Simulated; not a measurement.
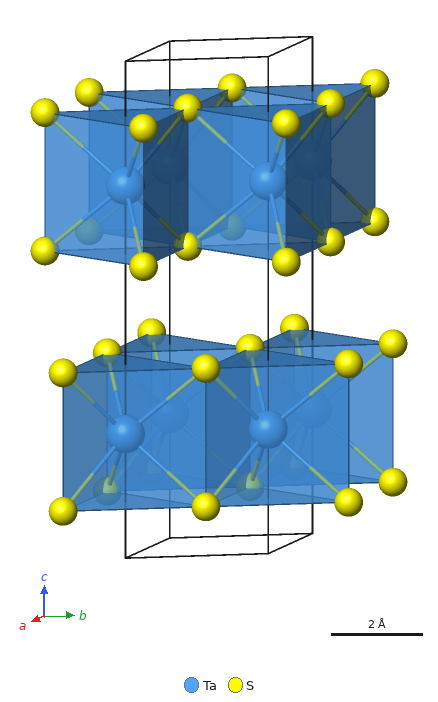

The starting structure (polyhedral view of the cell of the calculation, seen slightly off an axis; polyhedra are completed across the faces of the cell).

**TaS$_{2}$: geometry relaxation (part 1 of 2)**

TaS$_{2}$ (P6₃/mmc, 6 atoms in the cell), computed with DFT, PBE, dispersion d3bj, plane waves, PAW, no spin polarisation.

The structure derives from an entry of the Crystallography Open Database.

The program's output:
```
band count auto-derived: 32 (N_el = 50.0; filled up to band 25; 31 by the electrons, moments and atoms)
Engine: dft, x86_64-unknown-linux-gnu
Pseudopotentials: kind: paw
Pseudopotential: Ta, paw, valence charge 13, recommended cutoff 420 eV (normal), Ta.paw
Pseudopotential: S, paw, valence charge 6, recommended cutoff 420 eV (normal), S.paw
Functional definition: PBE
  parameter kappa = 0.804
  parameter beta = 0.06672455060314922
  exchange = pbe_x(kappa = kappa, mu = beta*pi^2/3)
  correlation = pbe_c(beta = beta)
Crystal: 6 atoms, lattice volume = 100.833 Å³
Basis set: ecut = 420 eV, 1993 PW (Γ), exchange–correlation on 48×48×150 points (8 copies of the dense FFT grid, shifted against one another)
Bands: 32, of which v1, the nominal top of the filled ones, is band 25 counted from 1 (24 counted from 0)
Symmetry: 24 space group operations
Space group: P63/mmc (ITA 194), of the structure as read, at distance tolerance 4.7e-5 Å
k-points: 14 of 72
Non-local potential: Ta, projectors of the file, l = 0: 3, l = 1: 2, l = 2: 2, l = 3: 1
Non-local potential: S, projectors of the file, l = 0: 2, l = 1: 2, l = 2: 2
PAW form: soft (Blöchl's): semilocal exchange-correlation on the pseudo side does not see the compensation charge
PAW one-centre angular grid: Ta, 590 points (default); XC on 64 Gauss nodes
PAW one-centre angular grid: S, 110 points (default); XC on 64 Gauss nodes
Initial density: superposition of atomic densities (neutral atoms: chi_scale 0, normalization atom), corrected by the library's trained network
Initial wavefunctions: pseudopotential atomic-orbital guess
Functional: x = pbe(κ = 0.804, μ = 0.2195149727645171), c = pbe(β = 0.06672455060314922)
SCF iter   1: F=—  HF=-23481.462663 eV  |F-HF|=—  |Δ(HF+E_count)|=         —  Δρ=4.24e-3  dr2=1.13e-2  ethr=1.77e-3  ⟨swp⟩=5.4  Hψ=1997  notcnv=0
preconditioner: auto → Kerker (q_TF=auto, 2.427 Å⁻¹)  [metal: Δε(μ)=0.096 eV  Ē_g=8.863 eV  σ=0.150 eV  W_gap=0.16  n_scr=26 (ndim 8)  ℏωp=21.6 eV  f_vac=0.000  D(μ)=3.72/eV (n_scr^D=38)]
SCF iter   2: F=—  HF=-23481.464432 eV  |F-HF|=—  |Δ(HF+E_count)|=   1.77e-3  Δρ=2.46e-3  dr2=4.00e-3  ethr=2.26e-5  ⟨swp⟩=1.9  Hψ=738  notcnv=0
SCF iter   3: F=—  HF=-23481.466986 eV  |F-HF|=—  |Δ(HF+E_count)|=   2.55e-3  Δρ=2.55e-4  dr2=1.51e-4  ethr=8.01e-6  ⟨swp⟩=2.0  Hψ=635  notcnv=0
SCF iter   4: F=—  HF=-23481.466987 eV  |F-HF|=—  |Δ(HF+E_count)|=   6.95e-7  Δρ=1.12e-4  dr2=3.06e-5  ethr=3.02e-7  ⟨swp⟩=2.1  Hψ=645  notcnv=0
SCF iter   5: F=—  HF=-23481.466965 eV  |F-HF|=—  |Δ(HF+E_count)|=   2.15e-5  Δρ=2.41e-5  dr2=2.07e-6  ethr=6.12e-8  ⟨swp⟩=2.2  Hψ=603  notcnv=0
SCF iter   6: F=—  HF=-23481.466966 eV  |F-HF|=—  |Δ(HF+E_count)|=   2.83e-7  Δρ=5.73e-6  dr2=1.09e-7  ethr=4.13e-9  ⟨swp⟩=2.0  Hψ=621  notcnv=0
SCF iter   7: F=-23481.466966 eV  HF=-23481.466966 eV  |F-HF|=1.09e-11  |Δ(HF+E_count)|=   4.57e-8  Δρ=1.61e-6  dr2=5.22e-9  ethr=2.00e-10  ⟨swp⟩=4.6  Hψ=1557  notcnv=0
SCF 1 converged in 7 iterations: F = -23481.466966 eV  dr2 = 5.22e-9
  greatest PAW one-centre occupation: 0.999 electrons in one spin orbital (limit 2), on the Ta atom at site 1 (counted from 0), in its partial waves of l = 0
relax step   1: F+E_penalty+E_count = -23481.46696567 eV  Δ(F+E_penalty+E_count) = +0.000e0 eV  max|allowed force component| = 5.099e-1 eV/Å  Δτ_max = 0.0000 Å  P = +8.943 GPa  Ω = 100.833 Å³  fix = [volume]  reactions: volume +8.943 GPa  (7 SCF iters, dr2 threshold 1.00e-7 eV, accepted)
Basis set: ecut = 420 eV, 2029 PW (Γ), exchange–correlation on 48×48×150 points (8 copies of the dense FFT grid, shifted against one another)
Initial density: handed on by an earlier stage of this run
Initial wavefunctions: those handed on with the density
iter 1 solved again at ethr=2.36e-5 eV; its pass at ethr=3.10e-3 eV (dr2=1.18e-2 eV) is discarded
SCF iter   1: F=—  HF=-23481.488083 eV  |F-HF|=—  |Δ(HF+E_count)|=         —  Δρ=3.43e-3  dr2=1.13e-2  ethr=2.36e-5  ⟨swp⟩=2.0  Hψ=2363  notcnv=0
preconditioner: auto → Kerker (q_TF=auto, 2.427 Å⁻¹)  [metal: Δε(μ)=0.067 eV  Ē_g=8.774 eV  σ=0.150 eV  W_gap=0.11  n_scr=26 (ndim 8)  ℏωp=21.6 eV  f_vac=0.000  D(μ)=3.64/eV (n_scr^D=38)]
SCF iter   2: F=—  HF=-23481.486351 eV  |F-HF|=—  |Δ(HF+E_count)|=   1.73e-3  Δρ=2.01e-3  dr2=4.30e-3  ethr=2.26e-5  ⟨swp⟩=1.0  Hψ=448  notcnv=0
SCF iter   3: F=—  HF=-23481.485261 eV  |F-HF|=—  |Δ(HF+E_count)|=   1.09e-3  Δρ=2.61e-4  dr2=6.64e-5  ethr=8.60e-6  ⟨swp⟩=2.4  Hψ=677  notcnv=0
SCF iter   4: F=—  HF=-23481.485232 eV  |F-HF|=—  |Δ(HF+E_count)|=   2.96e-5  Δρ=5.91e-5  dr2=4.55e-6  ethr=1.33e-7  ⟨swp⟩=2.4  Hψ=668  notcnv=0
iter 5 did not close the SCF: its close was put off for the readings that it lacked (scf_convergence_deferred on its scf_iter line)
SCF iter   5: F=-23481.485233 eV  HF=-23481.485233 eV  |F-HF|=1.61e-8  |Δ(HF+E_count)|=   9.54e-7  Δρ=1.38e-5  dr2=2.88e-7  ethr=9.10e-9  ⟨swp⟩=2.4  Hψ=618  notcnv=0
SCF iter   6: F=-23481.485233 eV  HF=-23481.485233 eV  |F-HF|=7.83e-9  |Δ(HF+E_count)|=   9.62e-8  Δρ=3.20e-6  dr2=2.52e-8  ethr=5.77e-10  ⟨swp⟩=2.9  Hψ=1660  notcnv=0
SCF 2 converged in 6 iterations: F = -23481.485233 eV  dr2 = 2.52e-8
relax step   2: F+E_penalty+E_count = -23481.48523267 eV  Δ(F+E_penalty+E_count) = -1.827e-2 eV  max|allowed force component| = 2.709e-1 eV/Å  Δτ_max = 0.0488 Å  P = +4.413 GPa  Ω = 100.833 Å³  energy of the carried Pulay correction = +1.306e-17 eV  fix = [volume]  reactions: volume +4.413 GPa  (6 SCF iters, dr2 threshold 6.00e-7 eV, accepted)
Basis set: ecut = 420 eV, 2017 PW (Γ), exchange–correlation on 48×48×150 points (8 copies of the dense FFT grid, shifted against one another)
iter 1 solved again at ethr=4.50e-6 eV; its pass at ethr=3.10e-3 eV (dr2=2.25e-3 eV) is discarded
SCF iter   1: F=—  HF=-23481.496853 eV  |F-HF|=—  |Δ(HF+E_count)|=         —  Δρ=1.44e-3  dr2=2.44e-3  ethr=4.50e-6  ⟨swp⟩=2.0  Hψ=2610  notcnv=0
preconditioner: auto → Kerker (q_TF=auto, 2.427 Å⁻¹)  [metal: Δε(μ)=0.106 eV  Ē_g=8.790 eV  σ=0.150 eV  W_gap=0.17  n_scr=26 (ndim 8)  ℏωp=21.6 eV  f_vac=0.000  D(μ)=3.63/eV (n_scr^D=38)]
SCF iter   2: F=—  HF=-23481.496525 eV  |F-HF|=—  |Δ(HF+E_count)|=   3.28e-4  Δρ=8.43e-4  dr2=9.25e-4  ethr=4.50e-6  ⟨swp⟩=1.0  Hψ=448  notcnv=0
SCF iter   3: F=—  HF=-23481.496326 eV  |F-HF|=—  |Δ(HF+E_count)|=   1.99e-4  Δρ=1.02e-4  dr2=6.95e-6  ethr=1.85e-6  ⟨swp⟩=2.4  Hψ=662  notcnv=0
SCF iter   4: F=—  HF=-23481.496297 eV  |F-HF|=—  |Δ(HF+E_count)|=   2.89e-5  Δρ=1.67e-5  dr2=3.78e-7  ethr=1.39e-8  ⟨swp⟩=2.4  Hψ=713  notcnv=0
iter 5 did not close the SCF: its close was put off for the readings that it lacked (scf_convergence_deferred on its scf_iter line)
SCF iter   5: F=-23481.496297 eV  HF=-23481.496297 eV  |F-HF|=8.43e-9  |Δ(HF+E_count)|=   1.08e-7  Δρ=3.73e-6  dr2=1.21e-8  ethr=7.55e-10  ⟨swp⟩=2.0  Hψ=686  notcnv=0
SCF iter   6: F=-23481.496297 eV  HF=-23481.496297 eV  |F-HF|=1.96e-10  |Δ(HF+E_count)|=   1.25e-8  Δρ=5.32e-7  dr2=2.57e-10  ethr=2.41e-11  ⟨swp⟩=2.4  Hψ=1335  notcnv=0
SCF 3 converged in 6 iterations: F = -23481.496297 eV  dr2 = 2.57e-10
relax step   3: F+E_penalty+E_count = -23481.49629746 eV  Δ(F+E_penalty+E_count) = -1.106e-2 eV  max|allowed force component| = 3.431e-2 eV/Å  Δτ_max = 0.0182 Å  P = +5.965 GPa  Ω = 100.833 Å³  energy of the carried Pulay correction = +6.531e-18 eV  fix = [volume]  reactions: volume +5.965 GPa  (6 SCF iters, dr2 threshold 6.00e-7 eV, accepted)
Basis set: ecut = 420 eV, 2005 PW (Γ), exchange–correlation on 48×48×150 points (8 copies of the dense FFT grid, shifted against one another)
iter 1 solved again at ethr=3.15e-7 eV; its pass at ethr=3.10e-3 eV (dr2=1.57e-4 eV) is discarded
SCF iter   1: F=—  HF=-23481.496644 eV  |F-HF|=—  |Δ(HF+E_count)|=         —  Δρ=2.53e-4  dr2=1.20e-4  ethr=3.15e-7  ⟨swp⟩=3.1  Hψ=2310  notcnv=0
preconditioner: auto → Kerker (q_TF=auto, 2.427 Å⁻¹)  [metal: Δε(μ)=0.111 eV  Ē_g=8.805 eV  σ=0.150 eV  W_gap=0.18  n_scr=26 (ndim 8)  ℏωp=21.6 eV  f_vac=0.000  D(μ)=3.66/eV (n_scr^D=38)]
SCF iter   2: F=—  HF=-23481.496598 eV  |F-HF|=—  |Δ(HF+E_count)|=   4.55e-5  Δρ=1.45e-4  dr2=4.14e-5  ethr=2.41e-7  ⟨swp⟩=1.0  Hψ=448  notcnv=0
SCF iter   3: F=—  HF=-23481.496592 eV  |F-HF|=—  |Δ(HF+E_count)|=   5.85e-6  Δρ=2.23e-5  dr2=1.19e-6  ethr=8.27e-8  ⟨swp⟩=2.4  Hψ=630  notcnv=0
iter 4 did not close the SCF: its close was put off for the readings that it lacked (scf_convergence_deferred on its scf_iter line)
SCF iter   4: F=-23481.496592 eV  HF=-23481.496592 eV  |F-HF|=1.50e-8  |Δ(HF+E_count)|=   1.48e-7  Δρ=7.07e-6  dr2=5.85e-8  ethr=2.38e-9  ⟨swp⟩=2.2  Hψ=624  notcnv=0
iter 5 did not close the SCF: its close was put off for the readings that it lacked (scf_convergence_deferred on its scf_iter line)
SCF iter   5: F=-23481.496592 eV  HF=-23481.496592 eV  |F-HF|=3.07e-9  |Δ(HF+E_count)|=   2.26e-8  Δρ=1.68e-6  dr2=4.15e-9  ethr=1.17e-10  ⟨swp⟩=2.0  Hψ=649  notcnv=0
SCF iter   6: F=-23481.496592 eV  HF=-23481.496592 eV  |F-HF|=2.47e-10  |Δ(HF+E_count)|=   3.93e-9  Δρ=3.94e-7  dr2=1.79e-10  ethr=8.29e-12  ⟨swp⟩=1.2  Hψ=1247  notcnv=0
SCF 4 converged in 6 iterations: F = -23481.496592 eV  dr2 = 1.79e-10
relax step   4: F+E_penalty+E_count = -23481.49659219 eV  Δ(F+E_penalty+E_count) = -2.947e-4 eV  max|allowed force component| = 2.392e-2 eV/Å  Δτ_max = 0.0012 Å  P = +6.114 GPa  Ω = 100.833 Å³  fix = [volume]  reactions: volume +6.114 GPa  (6 SCF iters, dr2 threshold 3.91e-7 eV, accepted)
iter 1 solved again at ethr=2.54e-8 eV; its pass at ethr=3.10e-3 eV (dr2=1.27e-5 eV) is discarded
SCF iter   1: F=—  HF=-23481.496725 eV  |F-HF|=—  |Δ(HF+E_count)|=         —  Δρ=8.03e-5  dr2=1.03e-5  ethr=2.54e-8  ⟨swp⟩=3.1  Hψ=2291  notcnv=0
preconditioner: auto → Kerker (q_TF=auto, 2.427 Å⁻¹)  [metal: Δε(μ)=0.107 eV  Ē_g=8.801 eV  σ=0.150 eV  W_gap=0.18  n_scr=26 (ndim 8)  ℏωp=21.6 eV  f_vac=0.000  D(μ)=3.65/eV (n_scr^D=38)]
SCF iter   2: F=—  HF=-23481.496691 eV  |F-HF|=—  |Δ(HF+E_count)|=   3.42e-5  Δρ=4.69e-5  dr2=3.59e-6  ethr=2.07e-8  ⟨swp⟩=1.0  Hψ=448  notcnv=0
SCF iter   3: F=—  HF=-23481.496690 eV  |F-HF|=—  |Δ(HF+E_count)|=   5.57e-7  Δρ=7.98e-6  dr2=1.35e-7  ethr=7.18e-9  ⟨swp⟩=2.5  Hψ=635  notcnv=0
iter 4 did not close the SCF: its close was put off for the readings that it lacked (scf_convergence_deferred on its scf_iter line)
SCF iter   4: F=-23481.496690 eV  HF=-23481.496690 eV  |F-HF|=1.70e-9  |Δ(HF+E_count)|=   1.50e-8  Δρ=2.48e-6  dr2=6.85e-9  ethr=2.70e-10  ⟨swp⟩=2.4  Hψ=631  notcnv=0
iter 5 did not close the SCF: its close was put off for the readings that it lacked (scf_convergence_deferred on its scf_iter line)
SCF iter   5: F=-23481.496690 eV  HF=-23481.496690 eV  |F-HF|=2.62e-10  |Δ(HF+E_count)|=   2.65e-9  Δρ=5.52e-7  dr2=4.98e-10  ethr=1.37e-11  ⟨swp⟩=2.1  Hψ=655  notcnv=0
SCF iter   6: F=-23481.496690 eV  HF=-23481.496690 eV  |F-HF|=3.64e-11  |Δ(HF+E_count)|=  3.86e-10  Δρ=1.41e-7  dr2=2.43e-11  ethr=1.00e-12  ⟨swp⟩=1.2  Hψ=1232  notcnv=0
SCF 5 converged in 6 iterations: F = -23481.496690 eV  dr2 = 2.43e-11
relax step   5: F+E_penalty+E_count = -23481.49669037 eV  Δ(F+E_penalty+E_count) = -9.818e-5 eV  max|allowed force component| = 2.817e-4 eV/Å  Δτ_max = 0.0007 Å  P = +6.032 GPa  Ω = 100.833 Å³  energy of the carried Pulay correction = +1.306e-17 eV  fix = [volume]  reactions: volume +6.032 GPa  (6 SCF iters, dr2 threshold 8.26e-8 eV, accepted)
Initial wavefunctions: pseudopotential atomic-orbital guess (no wavefunctions were taken with the density)
iter 1 solved again at ethr=1.72e-7 eV; its pass at ethr=3.10e-3 eV (dr2=8.60e-5 eV) is discarded
SCF iter   1: F=—  HF=-23481.496676 eV  |F-HF|=—  |Δ(HF+E_count)|=         —  Δρ=7.94e-5  dr2=1.37e-7  ethr=1.72e-7  ⟨swp⟩=3.0  Hψ=3077  notcnv=0
SCF iter   2: F=—  HF=-23481.496686 eV  |F-HF|=—  |Δ(HF+E_count)|=   1.03e-5  Δρ=4.02e-5  dr2=3.54e-8  ethr=2.75e-10  ⟨swp⟩=2.1  Hψ=773  notcnv=0
iter 3 did not close the SCF: its close was put off for the readings that it lacked (scf_convergence_deferred on its scf_iter line)
SCF iter   3: F=-23481.496700 eV  HF=-23481.496700 eV  |F-HF|=2.40e-10  |Δ(HF+E_count)|=   1.36e-5  Δρ=3.85e-7  dr2=8.08e-11  ethr=7.08e-11  ⟨swp⟩=2.3  Hψ=602  notcnv=0
iter 4 did not close the SCF: its close was put off for the readings that it lacked (scf_convergence_deferred on its scf_iter line)
SCF iter   4: F=-23481.496700 eV  HF=-23481.496700 eV  |F-HF|=3.64e-12  |Δ(HF+E_count)|=  3.38e-10  Δρ=1.58e-7  dr2=1.50e-11  ethr=1.00e-12  ⟨swp⟩=1.6  Hψ=596  notcnv=0
iter 5 did not close the SCF: its close was put off for the readings that it lacked (scf_convergence_deferred on its scf_iter line)
SCF iter   5: F=-23481.496700 eV  HF=-23481.496700 eV  |F-HF|=0.00e0  |Δ(HF+E_count)|=  1.46e-11  Δρ=2.04e-8  dr2=3.33e-13  ethr=1.00e-12  ⟨swp⟩=1.0  Hψ=448  notcnv=0
iter 6 did not close the SCF: its close was put off for the readings that it lacked (scf_convergence_deferred on its scf_iter line)
SCF iter   6: F=-23481.496700 eV  HF=-23481.496700 eV  |F-HF|=0.00e0  |Δ(HF+E_count)|=  7.28e-12  Δρ=9.83e-9  dr2=1.16e-13  ethr=1.00e-12  ⟨swp⟩=1.0  Hψ=448  notcnv=0
SCF iter   7: F=-23481.496700 eV  HF=-23481.496700 eV  |F-HF|=1.09e-11  |Δ(HF+E_count)|=  1.09e-11  Δρ=2.12e-9  dr2=7.16e-15  ethr=1.00e-12  ⟨swp⟩=1.7  Hψ=999  notcnv=0
SCF 6 converged in 7 iterations: F = -23481.496700 eV  dr2 = 7.16e-15
relax step   6: F+E_penalty+E_count = -23481.49669996 eV  Δ(F+E_penalty+E_count) = -9.593e-6 eV  max|allowed force component| = 2.860e-4 eV/Å  Δτ_max = 0.0000 Å  P = +6.032 GPa  Ω = 100.833 Å³  fix = [volume]  reactions: volume +6.032 GPa  stress off target by 2.27e-3 GPa on what of the cell is left free  SCF on the basis re-selected at this cell (its energy is not comparable with the rows above)  (7 SCF iters)
```

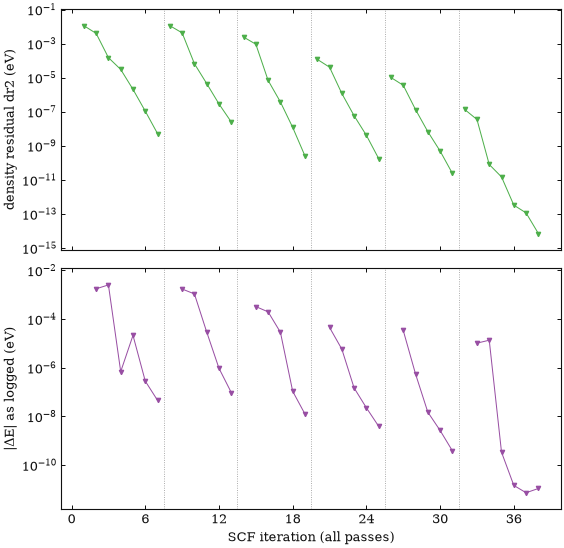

Convergence of the self-consistent field: density residual dr2 and size of the energy change against the SCF iteration. The dotted lines part the SCF passes of the relaxation: geometry steps, rejected trials and re-solves on a re-selected basis. The 6 passes take 6 to 7 iterations each, 38 in all.

Cost: the PBE+D3(BJ) fixed-volume relaxation behind this (6 atoms in its input) took 29 s of wall time on one thread of AMD EPYC (Zen 3), with a peak memory of 0.4 GiB. The command was `dft run input.yaml --threads 1 --pin off --max-ram 2560MiB --backend cpu --events-out ev --progress --plain --runs-dir out`. The host was shared, so the time is rough. The program was a development build.
